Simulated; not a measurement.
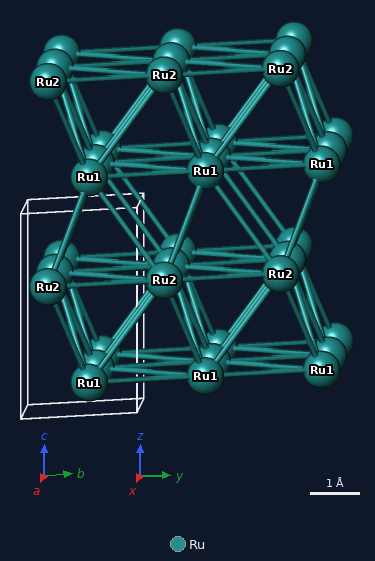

A scan of solid Ru (P6_3/mmc): Ru1 (one in each cell of 2 atoms) is moved over the plane of the Cartesian directions y and z, all else fixed. The picture shows the reference cell. A ball-and-stick model of the cell of the calculation, repeated 3 × 3 × 2 with one cell outlined, seen nearly along the normal of the scanned plane.

Method: DFT PBE, scalar-relativistic, plane waves, PAW. (plane-wave cutoff 420 eV; k-point mesh 24 × 24 × 12; occupations gaussian; smearing width 0.15 eV; no spin polarisation). Energies (free energies at the smearing named) are counted from the cell as listed in its source, which wasn't relaxed.

```xyz
2
Lattice="2.7058 0.0000 0.0000 -1.3529 2.3433 0.0000 0.0000 0.0000 4.2819" Properties=species:S:1:pos:R:3 pbc="T T T"
Ru    0.0000    1.5622    1.0705
Ru    1.3529    0.7811    3.2114
```

> Predict the energy profile on a grid with rows −0.30, −0.15, 0.00, 0.15, 0.30 and columns −0.30, −0.15, 0.00, 0.15, 0.30 (displacement along y (Å); displacement along z (Å)).

Rows: displacement along y (Å); columns: displacement along z (Å); values in meV/cell.

```csv
,−0.30,−0.15,0.00,0.15,0.30
−0.30,983,474,328,474,983
−0.15,721,227,82,227,721
0.00,633,144,0,144,633
0.15,719,224,78,224,719
0.30,985,449,293,449,985
```

In pairs of (displacement along y (Å); displacement along z (Å)): the lowest computed point lies at (0.00, 0.00) (0 meV/cell), the highest at (0.30, −0.30), (0.30, 0.30) (985 meV/cell).  Over the ranges scanned the energy rises more along the second axis, the displacement along z.

As a map, interpolated between the computed points (dots):

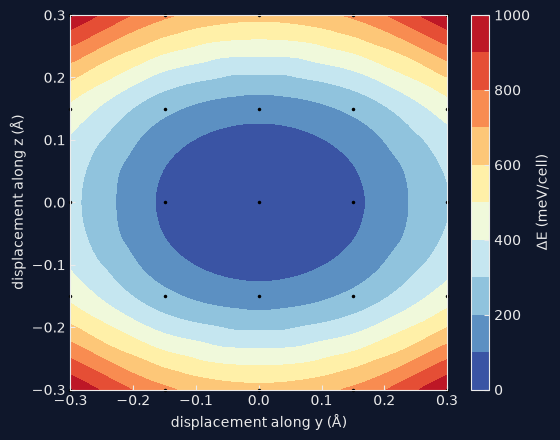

Timing: 15 of the runs behind this (PBE single point; inputs of 2 atoms) took 8.3 to 51 s of wall time each (median 43 s), on one thread of Intel Xeon Platinum 8375C (Ice Lake) or Intel Xeon Platinum 8488C (Sapphire Rapids). Launch command: `dft run input.yaml --threads 1 --pin off --max-ram 2560MiB --backend cpu --events-out ev --progress --plain --runs-dir out`. The hosts were shared, and the program was a development build.
